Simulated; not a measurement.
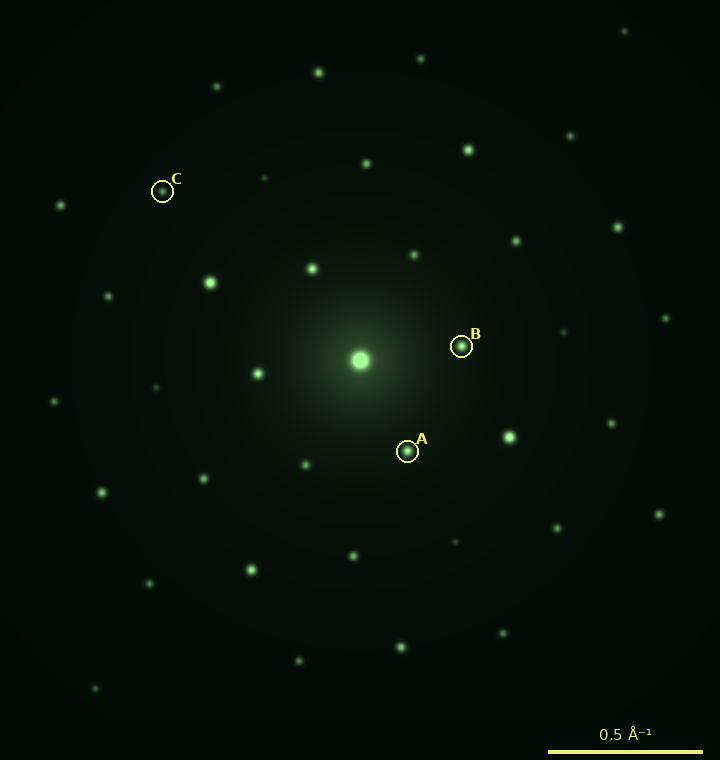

Kinematic zone-axis pattern, calculated for 80 keV electrons with B = 0.8 Å². The zone axis points towards the electron source and the pattern is seen from the source side.

The sample is Si₂Ni, space group I4/mmm (No. 139), a = 3.69 Å, c = 5.13 Å. Structure: the geometry relaxed (final pressure about 20 GPa) with the program, DFT, PAW plane waves, lda, spin-orbit.

Spot A is indexed -1 0 1 and spot B 0 -1 1.

**Index the other marked spot.**

C = −2A − B = 2 1 -3 (d = 1.187 Å).

**Which zone axis is this?**

The cross product of A and B is parallel to [111]; every spot obeys hu + kv + lw = 0.

**What are the spacings of A and B and the angle between them?**

d(A) = 2.994 Å, d(B) = 2.994 Å, and the angle is 70.1°.

The run behind this (6 atoms in its input) needed 9.5 min of wall time on 2 threads of Arm Neoverse V2. The host was shared, so the time is rough. The program was a development build.
